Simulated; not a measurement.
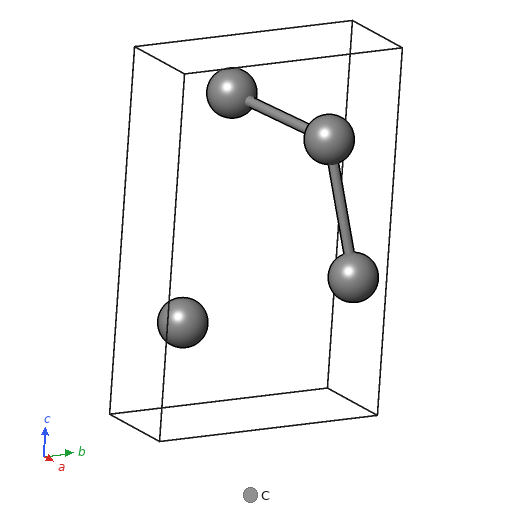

System: C, space group Fd-3m (No. 227). The picture shows the cell.

Structure:
```
CELL_PARAMETERS angstrom
0.00000 -1.78340 -1.78340
-1.78340 0.00000 -1.78340
1.78340 1.78340 -3.56680
ATOMIC_POSITIONS crystal
C 0.75000 0.75000 0.75000
C 0.25000 0.25000 0.25000
C 0.37500 0.37500 0.87500
C 0.87500 0.87500 0.37500
```

Displacement pattern for amplitude 1 (x, y, z for each atom, in the order of the cell):
```
atom      x      y      z
  C1   0.41   0.41   0.82
  C2  -0.41  -0.41  -0.82
  C3   0.41   0.41   0.82
  C4  -0.41  -0.41  -0.82
```

How it was computed, with an electronic-structure code: a normal mode of the cell frozen into a crystal at growing amplitude, by plane-wave density functional theory with PAW datasets, free energies less that of the undisturbed cell, pressure positive in compression; scalar-relativistic. Level: r2SCAN, no spin polarisation.

| setting | value |
| --- | --- |
| wave cutoff | 500 eV |
| k mesh | 12×12×10 |
| occupations | Gaussian |
| smearing width | 0.05 eV |
| k shift | (0, 0, 0) (mesh steps) |
| start | as given |

The points at mode amplitude −0.09, −0.03, 0.06 and 0.12 follow from computed ones by symmetry.

Describe the result: the energy change, force along the mode, pressure and gap on the k mesh against mode amplitude. The mode amplitude takes the values −0.120, −0.090, −0.060, −0.030, 0.000, 0.015, 0.030, 0.045, 0.060, 0.075, 0.090, 0.105, 0.120 Å.

The energy rises on both sides of the starting structure, which is therefore a minimum along this path. The energy change is 400.5 meV/cell at mode amplitude −0.120 Å and 400.5 meV/cell at 0.120 Å; the lowest computed point is at mode amplitude 0.000 Å (0.0 meV/cell), in a single well. The force along the mode falls from 6.7 eV/Å at mode amplitude −0.120 Å to −6.7 eV/Å at 0.120 Å, and changes sign near 0.000 Å. The pressure goes from −2.801 GPa at mode amplitude −0.120 Å to −2.801 GPa at 0.120 Å, not monotonically, with a high of −2.444 GPa at 0.000 Å. The gap on the k mesh stays open and runs from 3.894 eV at mode amplitude −0.120 Å to 3.894 eV at 0.120 Å, with its largest value, 4.384 eV, at 0.000 Å.

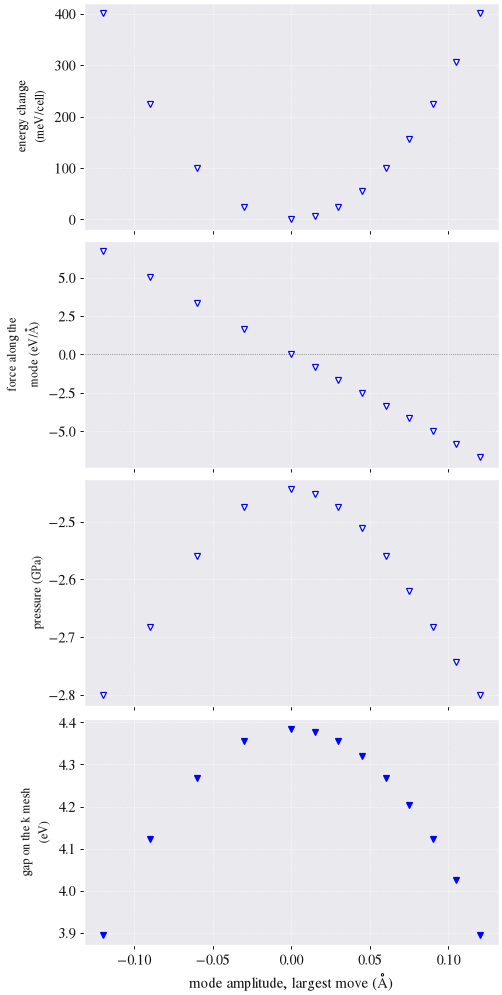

Limits of the calculation: reference crystal is not relaxed.

Time and hardware: 9 of the runs behind this (r2SCAN single point; inputs of 4 atoms) took 6.8 to 9.7 s of wall time each (median 9.2 s), on 2 threads of Arm Neoverse V1. Launch command: `dft run input.yaml --threads 2 --pin off --max-ram 5120MiB --backend cpu --events-out ev --progress --plain --runs-dir out`. The hosts were shared, so the times are rough. The program was a development build.
